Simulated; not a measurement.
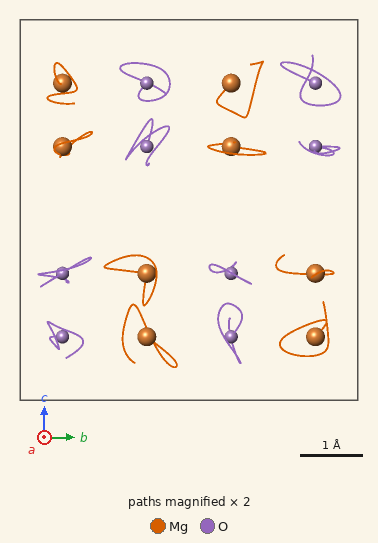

A Born-Oppenheimer molecular dynamics run of a 16-atom cell of MgO (set up in P6_3/mmc), 134 fs long. Lines trace each atom's path, in the colour of its element; spheres stand at the starting positions. The excursions are magnified 2 times. Seen along the a axis in the simulation cell.

All numbers below come from DFT PBEsol, scalar-relativistic, plane waves, PAW. Run with plane-wave cutoff 420 eV; k-point mesh 2 × 2 × 2; Fermi-Dirac smearing 0.224 eV; volume 1.1 times that of the reference crystal; constant energy (NVE); velocities drawn for 2600 K; time step 2 fs.

### Describe the motion.

In the second half of the run the atoms are, in the root-mean-square, this far from where they began (common drift taken out): Mg 0.24 Å, O 0.18 Å. That is small against the typical shortest distance between atoms in the first frame, about 2.1 Å: the atoms vibrate about their sites and the arrangement holds.

The run took of the order of 7 core-minutes on a shared host.
